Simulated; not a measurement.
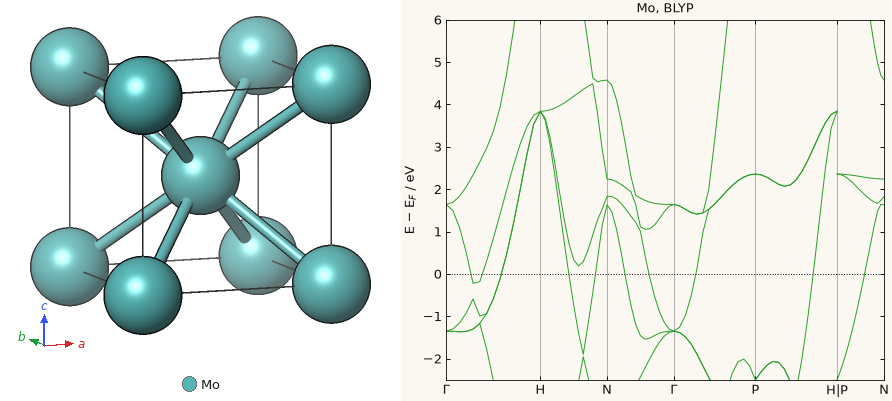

Band structure, beside the structure. Energies are counted from the Fermi level.

The material is bcc Mo, space group Im-3m (No. 229), 1 atom in the primitive cell; cubic a = 3.168 Å.

Computed with an electronic-structure code: BLYP, built-in PAW, no spin polarisation, no spin-orbit coupling, 12×12×12 k mesh, 420 eV cutoff, Fermi-Dirac smearing of 0.05 eV.

Is there a gap at the Fermi level?

A metal: bands cross the Fermi level along this path.

The PAW data sets were made with another functional. The cell is at 8 GPa in this functional. Bands are joined in order of energy, so crossings between the computed points show as kinks or gaps.

Timing: the BLYP band structure behind this took 1.1 s of wall time on 2 threads of Intel Xeon at 2.7 GHz, with a peak memory of 0.29 GiB. The host was shared, and the program was a development build.
